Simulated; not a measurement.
Structure data:

```xyz
2
Lattice="3.6100 -0.0181 -0.0181 -0.0181 3.6100 -0.0181 -0.0181 -0.0181 3.6100" Properties=species:S:1:pos:R:3 pbc="T T T"
Hf    0.0000    0.0000    0.0000
Hf    1.7869    1.7869    1.7869
```

Question: Describe what this structure looks like.

Answer: The element is hafnium. Strictly the space group is R-3m (No. 166, within 0.01 Å). It is a distorted form of a body-centred cubic structure, space group Im-3m (No. 229) within 0.25 Å: body-centred cubic (W type). The cell holds two atoms. Each Hf atom is coordinated by eight Hf in a cubic arrangement at 3.10 to 3.14 Å. Some metal-metal contacts may not be counted. The bonds build a three-dimensional framework.

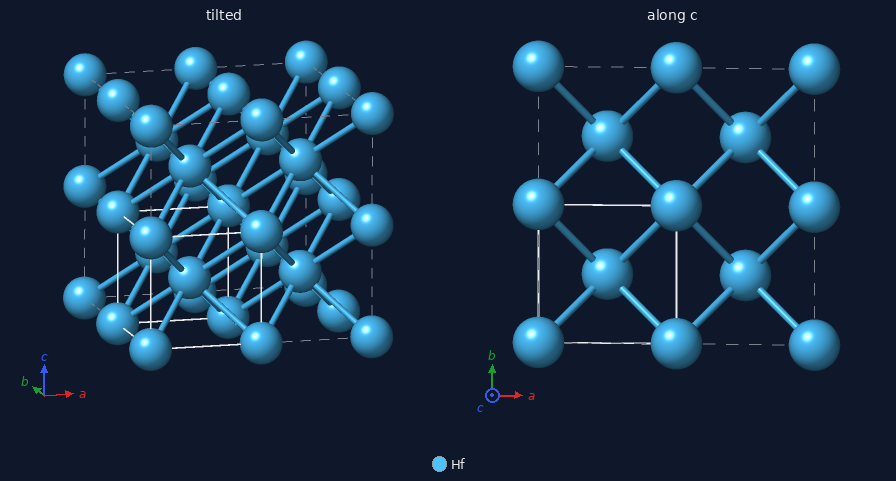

The figure gives a ball-and-stick picture of the atoms, viewed slightly off an axis and along the c axis. A block of 2×2×2 cells is shown, with one drawn cell (a repeat of the simulation cell) in solid outline.

The initial geometry was a structure as deposited in the Crystallography Open Database. The cell was then strained or its atoms displaced on purpose. A calculation with the program used it as input.

At this level of theory the cell isn't at rest (stretched, at -9 GPa), so its distances can differ from those at equilibrium, the more so the softer the solid.

Time and hardware: the run behind this took 14 s of wall time on one thread of Intel Xeon 6975P-C (Granite Rapids), with a peak memory of 0.7 GiB. Launch command: `dft run input.yaml --threads 1 --pin off --max-ram 3072MiB --backend cpu --events-out ev --progress --plain --runs-dir out`. The host was shared with other jobs. The program was a development build.
